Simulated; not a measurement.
# ZnO (interface cell): what the fields show

```
CELL_PARAMETERS angstrom
3.26590 0.00000 0.00000
-1.63295 2.82835 0.00000
0.00000 0.00000 30.58764
ATOMIC_POSITIONS crystal
O 0.66667 0.33333 0.08565
O 0.33333 0.66667 0.00000
Zn 0.33333 0.66667 0.06070
Zn 0.66667 0.33333 0.14959
O 0.00000 0.00000 0.17328
Zn 0.00000 0.00000 0.23732
O 0.66667 0.33333 0.34877
O 0.33333 0.66667 0.26099
Zn 0.33333 0.66667 0.32499
Zn 0.66667 0.33333 0.41264
O 0.00000 0.00000 0.43652
Zn 0.00000 0.00000 0.50000
O 0.66667 0.33333 0.91435
Zn 0.33333 0.66667 0.93930
Zn 0.66667 0.33333 0.85041
O 0.00000 0.00000 0.82672
Zn 0.00000 0.00000 0.76268
O 0.66667 0.33333 0.65123
O 0.33333 0.66667 0.73901
Zn 0.33333 0.66667 0.67501
Zn 0.66667 0.33333 0.58736
O 0.00000 0.00000 0.56348
```

Computed with an electronic-structure code, DFT PBE, scalar-relativistic, plane waves, PAW.

The density is the valence pseudo-density of a PAW calculation; it isn't the true density close to the nuclei.

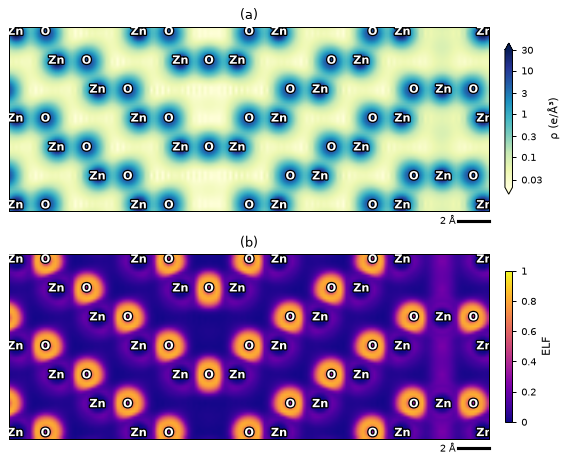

Figure 1. (a) valence electron density; (b) ELF on the (110) plane of the calculation cell.

Describe what can be read from this map.

Answer.
- The section cuts through O and Zn sites.
- Zn–O (1.86 Å): ρ at the midpoint is about 0.77 e/Å³; the ELF peaks at about 0.85 in the valence shell of O, 0.6 Å from its nucleus, and is about 0.30 at the midpoint (no shared electron pair shows on this line).
- Zn–O (1.94 Å): the density is about 0.68 e/Å³ at the midpoint; the ELF peaks at about 0.85 in the valence shell of O, 0.6 Å from its nucleus, and is about 0.30 at the midpoint; no shared electron pair shows on this line.
- Zn–O (2.02 Å): ρ is about 0.54 e/Å³ halfway; the ELF peaks at about 0.85 in the valence shell of O, 0.6 Å from its nucleus, and is about 0.25 at the midpoint: no localised pair shows between them.
- Between the atoms the lowest density in this plane is 0.004 e/Å³.

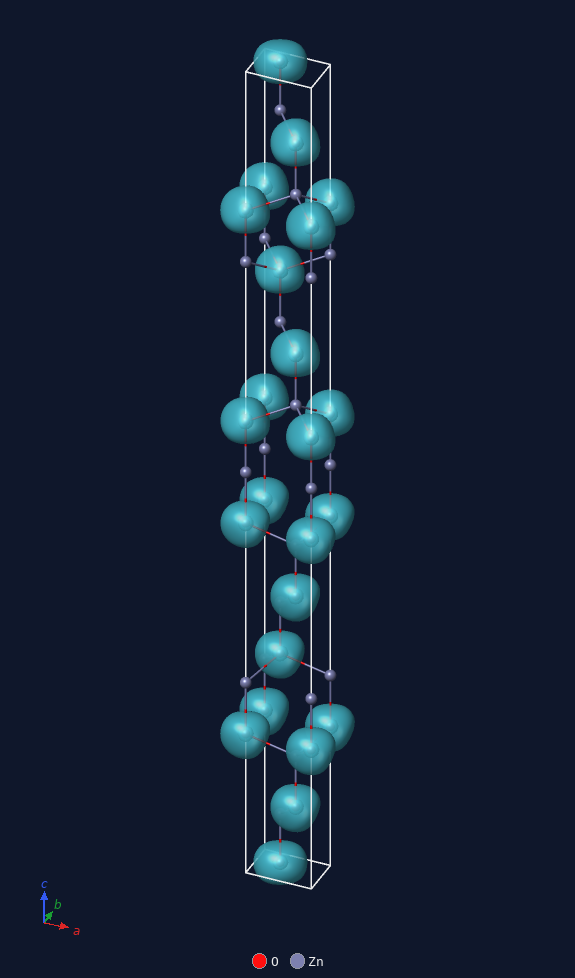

Figure 2. Isosurface of the electron localisation function at 0.6 (cyan), seen slightly off an axis. Only the valence region is drawn (cores and ρ < 0.01 e/Å³ removed). Sticks mark near contacts.

Describe the localisation domains.

Answer. At this value the surface marks out eleven regions wrapped around O (the valence shell of each), counted in one cell of 22 atoms. Any copies at cell faces, edges or corners count once.

Does the calculation make it a metal, or give it a gap?

Answer. It has no gap at the Fermi level at this level of theory.

The PBE cell relaxation behind this (22 atoms in its input) needed 15 min on 2 threads of Arm Neoverse V1, with a peak memory of 1.1 GiB. Launch command: `dft run input.yaml --threads 2 --pin off --max-ram 5120MiB --backend cpu --events-out ev --progress --plain --runs-dir out`. The host was shared, and the program was a development build.
